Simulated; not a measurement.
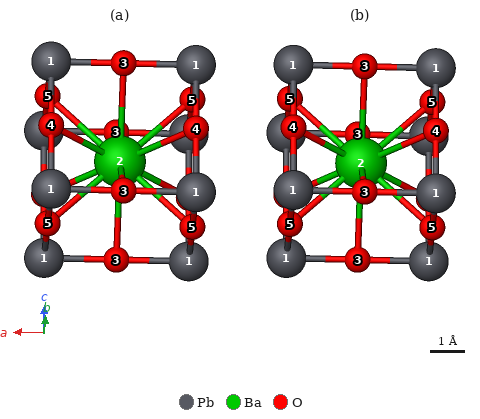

The structure of solid BaPbO3 (set up in Pm-3m) before (left) and after (right) a relaxation, at one scale.

A ball-and-stick model of the cell of the calculation, seen from a free direction.

The run lets cell and atoms move.

Method: Kohn-Sham DFT of a periodic cell, r2SCAN, built-in PAW.

The input:
```yaml
crystal:
  lattice:
    - [4.362221, 0.0, 0.0]
    - [0.0, 4.362221, 0.0]
    - [0.0, 0.0, 4.362221]
  atoms:
    - { symbol: Pb, position: [0.0, 0.0, 0.0] }
    - { symbol: Ba, position: [0.5, 0.5, 0.5] }
    - { symbol: O, position: [0.5, 0.0, 0.0] }
    - { symbol: O, position: [0.0, 0.0, 0.5] }
    - { symbol: O, position: [0.0, 0.5, 0.0] }
hamiltonian:
  xc: r2scan
  pseudopotentials: { kind: paw }
kpoints:
  mp_grid: { grid: [6, 6, 6] }
scf:
  occupations: { method: fermi_dirac, width: 0.05 }
output:
  forces: true
  stress: true
  eigenvalues: true
relax:
  f_tol: 0.01
  max_steps: 40
  cell: { stress_tol: 0.05 }
```

Run as
```bash
dft run input.yaml --threads 2 --pin off --max-ram 5632MiB --backend cpu --events-out ev --progress --plain --runs-dir out
```

Describe what moved and what it gained.

The atoms keep their places relative to the cell (all moves are under 0.005 Å). Cell: a = b = c 4.362 → 4.291 Å (−1.6 %). Volume −4.8 %. Among the contacts that change: Ba2–O3 3.085 → 3.034 Å, Pb1–O3 2.181 → 2.146 Å. The space group stays Pm-3m (No. 221). Over 3 accepted moves (4 points after the start) the energy falls by 13.7 meV per atom. All forces vanish by symmetry, so only the cell relaxes. The pressure goes from −5.21 to 0.01 GPa. At 1 point the geometry stayed and the basis and grid were re-selected for the new cell (energy shift of 0.2 meV per atom at most each time). Cost: 5.9 s on 2 threads of AMD EPYC 9R45 96-Core Processor (Zen 5), on a shared host, peak memory 0.62 GiB.
